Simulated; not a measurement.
## AlGaN₂: 8 runs along one coordinate

System: AlGaN₂ (P3m1, 4 atoms in the cell).
Method: DFT LDA, scalar-relativistic, plane waves, PAW, no spin polarisation.

The 8 runs differ only in the geometry, by a shift of atoms along one path in a fixed cell. The shift s is measured from run 5: Ga2 moves along the Cartesian direction (0.00, 0.00, −1.00). The structure derives from a Materials Project entry.

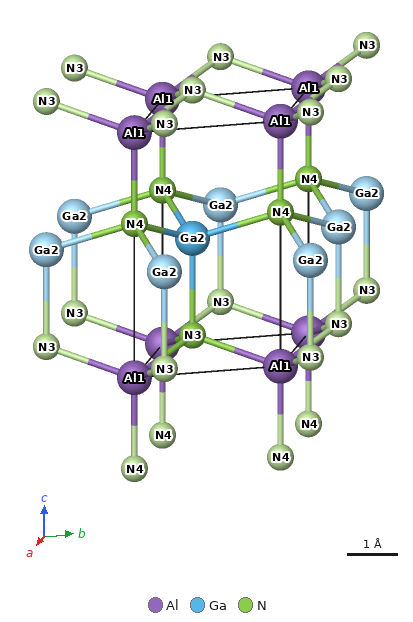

Figure 1. The structure of run 5 (ball-and-stick view of the cell of the calculation, seen slightly off an axis; neighbours outside the cell are drawn fainter; atoms are numbered from 1 in the order of the input).

### Input of run 5
```yaml
crystal:
  lattice:
    - [3.1452826441, 0.0, 0.0]
    - [-1.572641322, 2.7238946719, 0.0]
    - [0.0, 0.0, 5.09689373]
  atoms:
    - { symbol: Al, position: [0.0, 0.0, 0.99926377] }
    - { symbol: Ga, position: [0.6666666667, 0.3333333333, 0.5069841065] }
    - { symbol: "N", position: [0.6666666667, 0.3333333333, 0.11180364] }
    - { symbol: "N", position: [0.0, 0.0, 0.62815839] }
basis:
  ecutwfc: 420
kpoints:
  mp_grid: { grid: [12, 12, 6] }
hamiltonian:
  xc: lda
scf:
  occupations: { method: gaussian, width: 0.05 }
output:
  forces: true
  stress: true
  eigenvalues: true
```

Command:
```bash
dft run input.yaml --threads 1 --pin off --max-ram 2560MiB --backend cpu --events-out ev --progress --plain --runs-dir out
```

Lattice vectors (Å) and fractional positions of run 5:
```
   3.145283    0.000000    0.000000
  -1.572641    2.723895    0.000000
   0.000000    0.000000    5.096894
Al  0.000000  0.000000  0.999264
Ga  0.666667  0.333333  0.506984
N   0.666667  0.333333  0.111804
N   0.000000  0.000000  0.628158
```

Run 2 differs from it as follows:
```diff
-    - { symbol: Ga, position: [0.6666666667, 0.3333333333, 0.5069841065] }
+    - { symbol: Ga, position: [0.6666666667, 0.3333333333, 0.5315088478] }
```

### Results, with one run withheld

```tsv
run	shift s of Ga2 (Å)	free energy per atom, from the lowest run given (meV)	pressure (GPa)	gap on the mesh (eV)	force along the path (eV/Å)
1	−0.1500	69.40	−2.53	2.63	2.636
2	−0.1250	?	?	?	?
3	−0.1000	39.19	−3.43	2.73	2.177
4	−0.0500	15.50	−4.17	2.82	1.591
5	0.0000	0.00	−4.71	2.92	0.865
6	0.1000	1.04	−4.97	2.78	−1.062
7	0.1500	21.89	−4.56	2.62	−2.309
8	0.2000	59.72	−3.69	2.44	−3.785
```

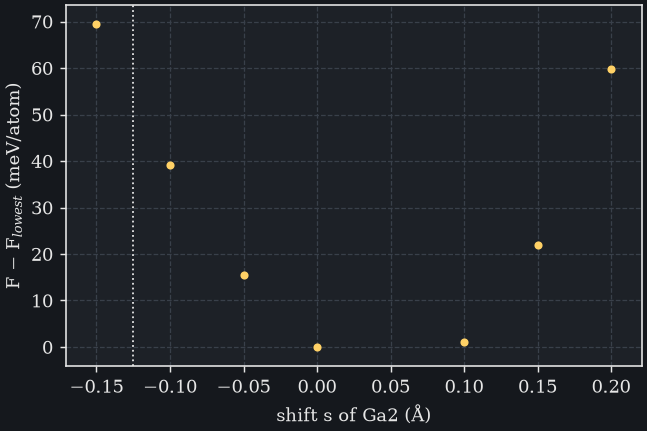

Figure 2. Free energy per atom of the runs given; the dotted line marks run 2.

Fit the runs given and predict run 2.

A cubic polynomial in the coordinate, fitted to the 7 runs given, misses them by at most 0.20 meV per atom. With x = s − 0.0214, it reads F = −3.9408 − 128.58 x + 2217.7 x² + 2771.3 x³ (meV per atom). At run 2 it gives 53.72 meV per atom, and the run itself gives 53.58. The slope of the fit gives a force −dF/ds of 2.399 eV/Å along the path (summed over the atoms that move), and the printed forces give 2.422 eV/Å. The fit has its minimum at s = 0.0490 Å. The gap on the mesh lies between 2.44 eV (run 8) and 2.92 eV (run 5); run 2 has 2.68 eV. These are gaps of this functional on this mesh, which can miss the band edges; they aren't the measured gap.

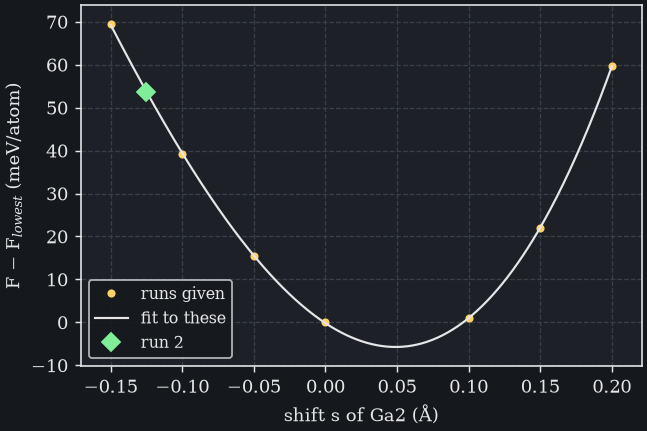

Figure 3. The fit and the withheld run.

### Output, shortened to warnings, some set-up lines, iterations and results (run 2)
```
Basis set: ecut = 420 eV, 845 PW (Γ)
Symmetry: 6 space group operations
k-points: 100 of 864 (time reversal used)
Initial density: superposition of atomic densities (neutral atoms: chi_scale 0, normalization atom), corrected by the library's trained network
[...]
SCF iter   1: F=—  HF=-4971.685755 eV  |F-HF|=—  |Δ(HF+E_count)|=         —  Δρ=1.15e-2  dr2=6.16e-2  ethr=1.77e-3  ⟨swp⟩=5.3  Hψ=8491  notcnv=0
SCF iter   2: F=—  HF=-4971.668427 eV  |F-HF|=—  |Δ(HF+E_count)|=   1.73e-2  Δρ=3.04e-3  dr2=3.39e-3  ethr=2.37e-4  ⟨swp⟩=2.7  Hψ=3279  notcnv=0
SCF iter   3: F=—  HF=-4971.667274 eV  |F-HF|=—  |Δ(HF+E_count)|=   1.15e-3  Δρ=1.14e-3  dr2=2.57e-4  ethr=1.30e-5  ⟨swp⟩=2.3  Hψ=2409  notcnv=0
SCF iter   4: F=—  HF=-4971.667204 eV  |F-HF|=—  |Δ(HF+E_count)|=   7.03e-5  Δρ=2.19e-4  dr2=3.49e-5  ethr=9.87e-7  ⟨swp⟩=2.0  Hψ=2972  notcnv=0
SCF iter   5: F=—  HF=-4971.667185 eV  |F-HF|=—  |Δ(HF+E_count)|=   1.85e-5  Δρ=6.36e-5  dr2=9.56e-7  ethr=1.34e-7  ⟨swp⟩=2.0  Hψ=2962  notcnv=0
SCF iter   6: F=-4971.667185 eV  HF=-4971.667185 eV  |F-HF|=6.23e-8  |Δ(HF+E_count)|=   6.31e-8  Δρ=1.31e-5  dr2=7.83e-8  ethr=3.85e-10  ⟨swp⟩=5.5  Hψ=8177  notcnv=0
SCF 1 converged in 6 iterations: F = -4971.667185 eV  dr2 = 7.83e-8
SCF converged after 6 iterations
Free energy (F): -4971.667185 eV
Harris-Foulkes:  -4971.667185 eV  (|F-HF|=6.23e-8)
Internal energy: -4971.667185 eV  (E = F + TS)
E sigma→0 (E₀):  -4971.667185 eV
Fermi energy:    9.548544 eV
--- Per-component energies (eV) ---
  E_band       = -10.486712
  E_kinetic    = 406.009252
  E_local      = -2576.683943  (includes V_loc(G=0)·N_el)
  E_nonlocal   = 535.271940
  E_hartree    = 1166.203831
  E_xc         = -228.400006
  E_vxc        = -241.756758  (∫ρ·V_xc dr)
  E_paw        = -2597.140094  (= ΣΔE_a)
  E_vpaw       = -465.739255  (= ΣTr[D̂ρ^β])
  E_aug_tail   = 0.000064  (compensation charges beyond the density's cutoff)
  E_ewald      = -1678.872515
  E_core_change = 1.944285  (= ΣΔE_core)
  E_smearing   = -0.000000  (= −TS)
  E_closure    = -0.000000  (closes the sum)
  Σ components = -4971.667185   (vs F -4971.667185, Δ=0.00e0)
--- Forces (eV/Å), atoms counted from 1 ---
  atom   1  Al    -0.00000000    -0.00000000     1.40110795
  atom   2  Ga     0.00000000     0.00000000    -2.42228707
  atom   3  N     -0.00000000    -0.00000000     0.36946958
  atom   4  N     -0.00000000    -0.00000000     0.65157030
  max |Σ_I F_I| component: 1.39e-4 eV/Å
--- Stress (GPa, compression-positive) ---
       -0.768719       0.000000       0.000000
        0.000000      -0.768719       0.000000
        0.000000       0.000000      -7.458945
  P = ⅓ Tr σ = -2.9988 GPa (-29.988 kbar)
```

Timing: 8 timed runs behind this (LDA single point; inputs of 4 atoms) took 7.3 to 13 s of wall time each (median 7.9 s), on one thread of Intel Xeon Platinum 8259CL (Skylake/Cascade Lake). The hosts were shared with other jobs. The program was a development build.
